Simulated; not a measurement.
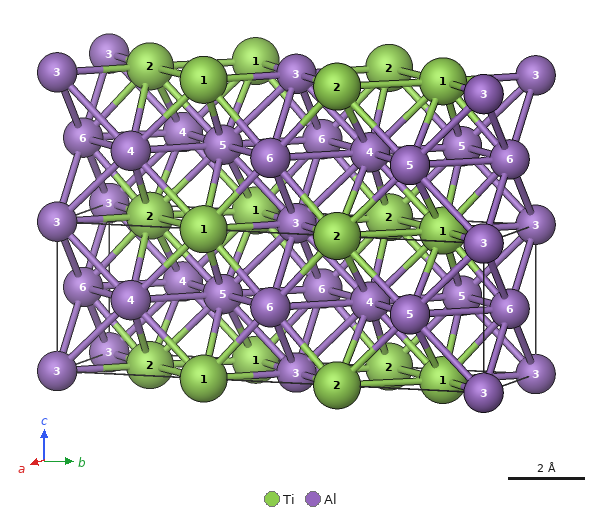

Reference structure: crystalline TiAl$_{2}$ (set up in Cmmm). The picture is a ball-and-stick view of the conventional cell (2 times the calculation's cell), repeated 1 × 1 × 2 with one cell outlined, seen slightly off an axis. Lengths and directions refer to the drawn axes.

The calculation used an electronic-structure code, DFT r2SCAN, scalar-relativistic, plane waves, PAW. (plane-wave cutoff 500 eV; k-point mesh 10 × 10 × 10; occupations gaussian; smearing width 0.1 eV; no spin polarisation)

Change: The volume is changed by +6.0 %. The cell's shape and the atoms are relaxed at that volume.

The input:
```yaml
crystal:
  lattice:
    - [1.9949029862, -6.150988128, 0.0]
    - [1.9949029862, 6.150988128, 0.0]
    - [0.0, 0.0, 4.0723370838]
  atoms:
    - { symbol: Ti, position: [0.6562188306, 0.3437811694, 0.0] }
    - { symbol: Ti, position: [0.3437811694, 0.6562188306, 0.0] }
    - { symbol: Al, position: [0.0, 0.0, 0.0] }
    - { symbol: Al, position: [0.8270356131, 0.1729643869, 0.5] }
    - { symbol: Al, position: [0.1729643869, 0.8270356131, 0.5] }
    - { symbol: Al, position: [0.5, 0.5, 0.5] }
basis:
  ecutwfc: 500
kpoints:
  mp_grid: { grid: [10, 10, 10] }
hamiltonian:
  xc: r2scan
scf:
  occupations: { method: gaussian, width: 0.1 }
output:
  forces: true
  stress: true
  eigenvalues: true
relax:
  adjacent_minimum: "off"
  f_tol: 0.01
  max_steps: 30
  cell: { stress_tol: 0.1, fix: [volume] }
```

Run as
```bash
dft run input.yaml --threads 1 --pin off --max-ram 2560MiB --backend cpu --events-out ev --progress --plain --runs-dir out
```

Question: What is the effect?

Answer: Energy change: +18.8 meV per atom. Pressure: 0.0 GPa before, −6.1 GPa after. It is metallic before and after. Cell: a 3.913 → 3.989 Å (+1.9 %), b 12.068 → 12.300 Å (+1.9 %), c 3.993 → 4.074 Å (+2.0 %). Volume +6.0 %. The largest moves relative to the cell, 0.010 Å, are those of Al4 and Al5. Al4 goes along +b. By element the largest moves are Al 0.010 Å, Ti 0.005 Å. Near-neighbour distances before and after: Ti–Ti 2.988 → 3.054 Å, Al–Al 2.885 → 2.949 Å, Al–Al 2.858 → 2.920 Å, Al–Ti 2.802 → 2.859 Å. The space group stays Cmmm (No. 65).

Drawn alike, the variant:

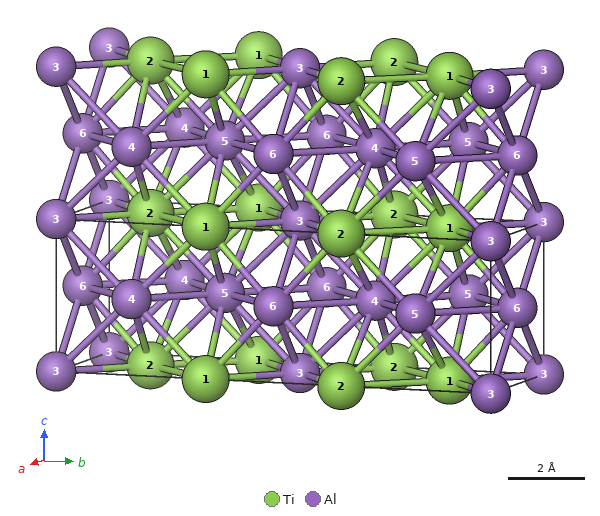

Wall time of the runs with 6 atoms in the input: r2SCAN fixed-volume relaxation, 3.3 min; r2SCAN single point, 4.2 min. They ran on one thread of Arm Neoverse V1. The times give a sense of scale, and aren't a controlled comparison. The hosts were shared, and the program was a development build.
